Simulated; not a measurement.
A periodic structure is given below.

```cif
data_structure
_symmetry_space_group_name_H-M 'P 1'
_symmetry_Int_Tables_number 1
_cell_length_a 2.7687
_cell_length_b 4.8733
_cell_length_c 4.9157
_cell_angle_alpha 89.355
_cell_angle_beta 89.406
_cell_angle_gamma 89.533
_cell_volume 66.32
loop_
_atom_site_label
_atom_site_type_symbol
_atom_site_symmetry_multiplicity
_atom_site_Wyckoff_symbol
_atom_site_fract_x
_atom_site_fract_y
_atom_site_fract_z
_atom_site_occupancy
O1 O 1 a 0.99107 0.80827 0.78411 1
O2 O 1 a 0.47730 0.72576 0.28365 1
O3 O 1 a 0.52599 0.30659 0.70348 1
W1 W 1 a 0.97571 0.50446 0.48293 1
W2 W 1 a 0.51879 0.01707 0.00446 1
O4 O 1 a 0.99844 0.20876 0.19460 1
```

**Give a crystallographic description of this input.**

Its composition is WO₂. The structure is triclinic, space group P1. It is a distorted form of a primitive tetragonal structure, space group P4_2/mnm (No. 136) within 0.45 Å: rutile. One cell contains 2 W, 4 O, 6 atoms in all. O bonds to three W at 1.89 to 2.11 Å. About every W there are six O and two W (1.89 to 2.11 Å to O, 2.77 Å to W). The bonds build a three-dimensional framework.

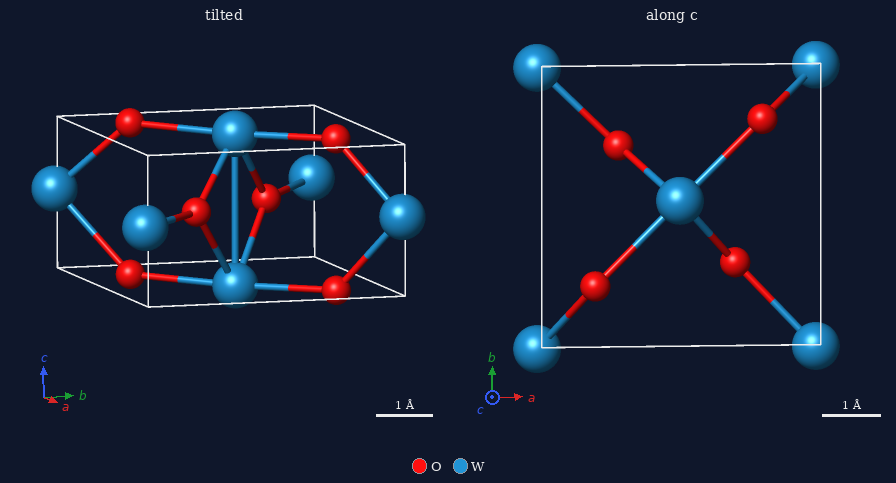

An orthographic ball-and-stick view of the structure, slightly off an axis and along the c axis. Thin lines show the unit cell, with boundary atoms drawn in all their periodic places.

Provenance: a structure as deposited in the Crystallography Open Database. The cell was then strained or its atoms displaced on purpose. It went into a calculation with the program.

At this level of theory the cell isn't at rest (compressed, at 14 GPa and force components up to 3.4 eV/Å), so its distances can differ from those at equilibrium, the more so the softer the solid.

Run time: a run of the PBE single point behind this (6 atoms in its input) took 24 s of wall time on one thread of Intel Xeon at 2.5 GHz (Skylake/Cascade Lake), with a peak memory of 0.39 GiB. The command was `dft run input.yaml --threads 1 --pin off --max-ram 2560MiB --backend cpu --events-out ev --progress --plain --runs-dir out`. The host was shared with other jobs. The program was a development build.
